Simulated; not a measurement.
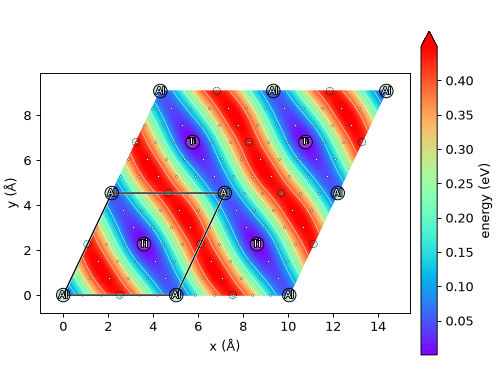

Energy landscape of H on a TiAl₃(110) slab cut from the I4/mmm phase, its upper half relaxed before the scan (8 atoms of substrate and one adsorbate in a 1 × 1 cell). H is moved over the surface cell at a fixed height above a rigid substrate; the origin of the map has the adsorbate above Al8; the height is held at 2.80 Å. Places are given modulo a cell vector. The map is drawn in real space over the plane of the surface. The scan uses a 6 × 6 grid; 13 points were computed and 23 follow by symmetry. Energies: eV, counted from the lowest grid point. The runs have no spin polarisation, so an open-shell adsorbate far from the surface lies too high. With one adsorbate in each 1 × 1 cell, its nearest image is 5.0 Å away, so neighbouring adsorbates interact. At a fixed height the lowest place need not be the adsorption site. These are results of DFT PBE+D3(BJ), scalar-relativistic, plane waves, PAW, not measurements. Settings: cutoff 420 eV, k-mesh 6×6×1, gaussian smearing 0.1 eV, no spin polarisation.

The picture shows a smooth colour map with a few white contour lines, dots at the grid points, labelled circles for the atoms of the top layer and small ones for the second layer, the outline of one cell of the 2 × 2 shown, one colour for all values above the top of the scale. Between grid points the surface is interpolated. 

> Describe this landscape.

The lowest grid point is at the top site over a surface Ti atom, (3/6, 3/6) of the cell vectors. The highest grid point, (1/6, 2/6) of the cell vectors [nearest 1 Ti at 3.59 Å and 1 Al at 3.54 Å], lies 0.449 eV above the lowest. On the interpolated surface the easiest way out of the lowest well to its copy in the next cell or period passes a barrier of about 0.05 eV. At the lowest point the adsorbate has 1 Ti at 2.86 Å as nearest neighbours, at the highest 1 Ti at 3.59 Å and 1 Al at 3.54 Å.

Grid values (eV):

| second ↓, first → | 0/6 | 1/6 | 2/6 | 3/6 | 4/6 | 5/6 |
| --- | --- | --- | --- | --- | --- | --- |
| 5/6 | 0.155 | 0.043 | 0.134 | 0.325 | 0.449 | 0.370 |
| 4/6 | 0.353 | 0.134 | 0.022 | 0.106 | 0.315 | 0.449 |
| 3/6 | 0.442 | 0.325 | 0.106 | 0.000 | 0.106 | 0.325 |
| 2/6 | 0.353 | 0.449 | 0.315 | 0.106 | 0.022 | 0.134 |
| 1/6 | 0.155 | 0.370 | 0.449 | 0.325 | 0.134 | 0.043 |
| 0/6 | 0.050 | 0.155 | 0.353 | 0.442 | 0.353 | 0.155 |

Time for the 13 points that were run: 6.5 min on 1 thread of Arm Neoverse V1, on a shared host.

PAW datasets: the set soft_1.
